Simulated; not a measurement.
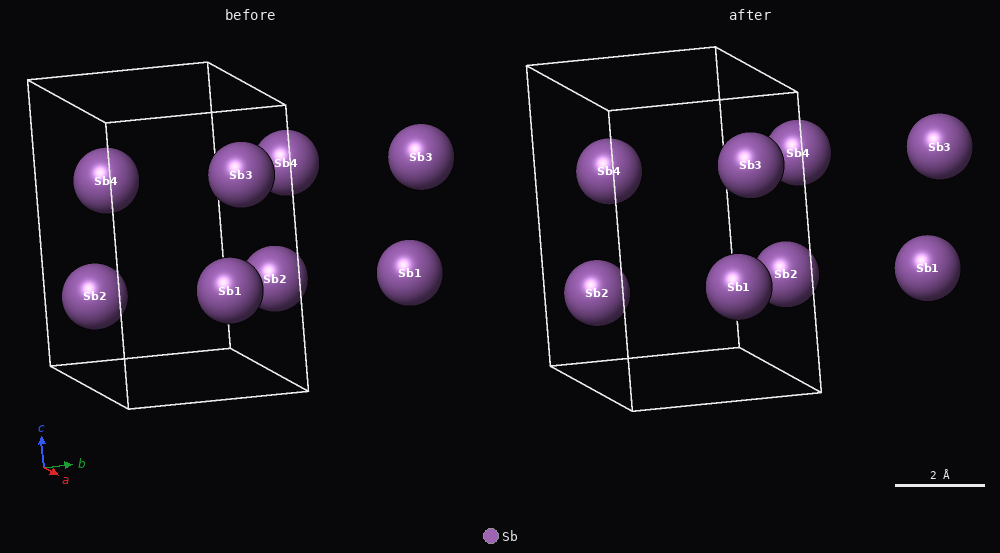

Left: a symmetric starting cell of Sb. Right: the same structure after one change, at the same scale. Style: spheres-only. Shown: the cell of the calculation, repeated 1 × 2 × 1 with one cell outlined, slightly off an axis.

Method: DFT PBE, scalar-relativistic, plane waves, PAW. Set-up: plane-wave cutoff 420 eV; k-point mesh 10 × 10 × 8; occupations gaussian; smearing width 0.1 eV; no spin polarisation.

**What distinguishes the right structure from the left one?**

All lengths are scaled by +5.0 % (volume +15.7 %), the atoms keeping their fractional coordinates. No relaxation follows. The starting cell wasn't computed here and needn't be at equilibrium, so the pressure needn't be due to the change alone.

**How do the computed properties respond?**

Near-neighbour distances before and after: Sb–Sb 2.978 → 3.126 Å, Sb–Sb 2.917 → 3.063 Å. The space group stays P2_1/m (No. 11). The pressure is −5.1 GPa (not all of it need come from the change, since the unchanged cell can be under pressure at this level too). The principal stresses (compression positive) are −4.7 GPa along c, −4.8 GPa roughly along a, −5.8 GPa along b. The largest forces, 0.77 eV/Å, act on Sb2 and Sb3; on Sb2 it points along [−1 0 2].

Timing: the PBE single point behind this (4 atoms in its input) took 62 s (wall time) on one thread (processor not recorded). The program was a development build.
